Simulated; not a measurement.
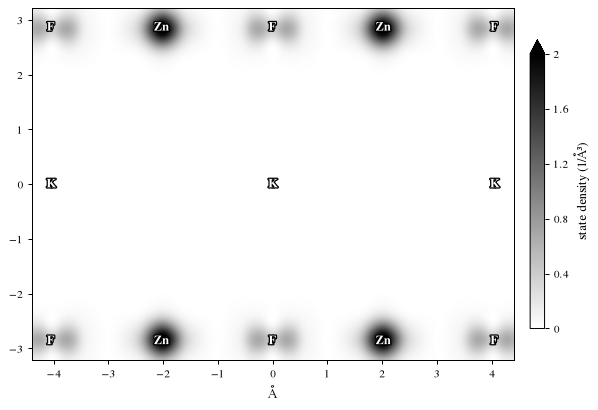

The picture shows: KZnF3. Density of the Kohn–Sham states from −0.6 to 0.0 eV about the valence-band maximum (the top of the valence band), scaled to one electron a cell: a map on the (101̄) plane of the conventional cell.

Space group Pm-3m; the calculation finds a residual pressure of about 5 GPa at this fixed cell.

Theory: DFT PBE, scalar-relativistic, plane waves, PAW.

The plotted fields are those of the smooth pseudo-waves, so they aren't physical inside the PAW spheres.

Input

```
crystal:
  lattice:
    - [4.05, 0.0, 0.0]
    - [0.0, 4.05, 0.0]
    - [0.0, 0.0, 4.05]
  atoms:
    - { symbol: K, position: [0.0, 0.0, 0.0] }
    - { symbol: Zn, position: [0.5, 0.5, 0.5] }
    - { symbol: F, position: [0.5, 0.5, 0.0] }
    - { symbol: F, position: [0.0, 0.5, 0.5] }
    - { symbol: F, position: [0.5, 0.0, 0.5] }
basis:
  ecutwfc: 420
  fft_grid_basis: typed
kpoints:
  mp_grid: { grid: [6, 6, 6] }
hamiltonian:
  xc: pbe
  pseudopotentials: { kind: paw }
scf:
  occupations: { method: gaussian, width: 0.05 }
  n_extra_bands: 6
output:
  forces: true
  stress: false
  eigenvalues: true
  bader: false
  write_density: false
  volumetric_format: npy
  band_densities:
    - { e_range: [-2.53, -1.92] }
    - { e_range: [1.92, 2.53] }
    - { e_range: [-5.04, -3.99] }
    - { e_range: [-3.99, -2.96] }
    - { e_range: [-5.05, -1.9] }
    - { e_range: [-8.19, -5.33] }
    - { e_range: [-12.66, -12.35] }
  dos:
    e_range: [-30, 8]
    de: 0.02
    method: { smearing: { sigma: 0.03, scheme: gaussian } }
    projected: { site_lists: { F: [F], K: [K], Zn: [Zn] } }
checkpoint:
  read: start.run
  write: ck
  compress: false
  write_wavefunctions: false
  write_every: 100000
```

Run with:

```sh
dft run input.yaml --threads 2 --pin off --max-ram 4096MiB --backend cpu --events-out ev --progress --plain --runs-dir out
```

The picture shows the conventional cell (a = 4.05 Å, b = 4.05 Å, c = 4.05 Å, α = 90.00°, β = 90.00°, γ = 90.00°).

> What is the character of these states?

Projected on a minimal set of atomic orbitals (Löwdin), they are F 2p (60 %) and Zn 3d (40 %). In space (atomic cells sized by Bader volumes) the density divides as F about 55 %, Zn about 45 % and K little. It nearly vanishes midway along the shortest F–K contact. Little of the density lies between the atoms' surroundings.

Run time: 1.3 s on 2 threads of Intel(R) Xeon(R) Processor @ 2.70GHz, on a shared host, peak memory 0.37 GiB.
